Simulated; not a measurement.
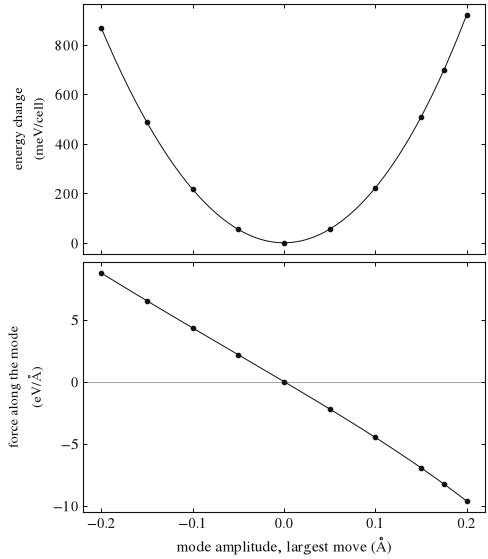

**Figure.** Energy change and force along the mode against mode amplitude for SiNi, space group P2_13 (No. 198).

The energy rises on both sides of the starting structure, which is therefore the lowest of these points. The energy change is 867.6 meV/cell at mode amplitude −0.200 Å and 920.8 meV/cell at 0.200 Å; the lowest computed point is at mode amplitude 0.000 Å (0.0 meV/cell). The force along the mode falls from 8.7 eV/Å at mode amplitude −0.200 Å to −9.6 eV/Å at 0.200 Å, and changes sign near 0.000 Å. The harmonic force constant k (E = k x²/2 near the start) is 43.5 eV/Å². The phonon wavenumber is 324 cm⁻¹.

How it was computed, with an electronic-structure code: a normal mode of the cell frozen into a crystal at growing amplitude, by plane-wave density functional theory with PAW datasets, free energies less that of the undisturbed cell; scalar-relativistic. Level: PBEsol, no spin polarisation.

wave cutoff 420 eV; k mesh 10×10×10; occupations Gaussian; smearing width 0.15 eV; k shift (0, 0, 0) (mesh steps); start relaxed.

Starting cell:
```yaml
crystal:
  lattice:
    - [4.46798, 0.00000, 0.00000]
    - [0.00000, 4.46798, 0.00000]
    - [0.00000, 0.00000, 4.46798]
  atoms:
    - { symbol: Si, position: [0.84646, 0.84646, 0.84646] }
    - { symbol: Si, position: [0.65354, 0.15354, 0.34646] }
    - { symbol: Si, position: [0.34646, 0.65354, 0.15354] }
    - { symbol: Si, position: [0.15354, 0.34646, 0.65354] }
    - { symbol: Ni, position: [0.14899, 0.14899, 0.14899] }
    - { symbol: Ni, position: [0.35101, 0.85101, 0.64899] }
    - { symbol: Ni, position: [0.64899, 0.35101, 0.85101] }
    - { symbol: Ni, position: [0.85101, 0.64899, 0.35101] }
```

Displacement pattern for amplitude 1 (x, y, z for each atom, in the order of the cell):
```json
{"atom": "Si1", "x": "0.58", "y": "0.58", "z": "0.58"}
{"atom": "Si2", "x": "-0.58", "y": "-0.58", "z": "0.58"}
{"atom": "Si3", "x": "0.58", "y": "-0.58", "z": "-0.58"}
{"atom": "Si4", "x": "-0.58", "y": "0.58", "z": "-0.58"}
{"atom": "Ni5", "x": "-0.02", "y": "-0.02", "z": "-0.02"}
{"atom": "Ni6", "x": "0.02", "y": "0.02", "z": "-0.02"}
{"atom": "Ni7", "x": "-0.02", "y": "0.02", "z": "0.02"}
{"atom": "Ni8", "x": "0.02", "y": "-0.02", "z": "0.02"}
```

Keep in mind: no spin polarisation, a magnetic state may lie lower.

Run times: 10 of the runs behind this (PBEsol single point; inputs of 8 atoms) took 13 to 16 s of wall time each (median 14 s), on 2 threads of virtual AMD Turin (Zen 5). Launch command: `dft run input.yaml --threads 2 --pin off --max-ram 5120MiB --backend cpu --events-out ev --progress --plain --runs-dir out`. The hosts were shared, so the times are rough. The program was a development build.
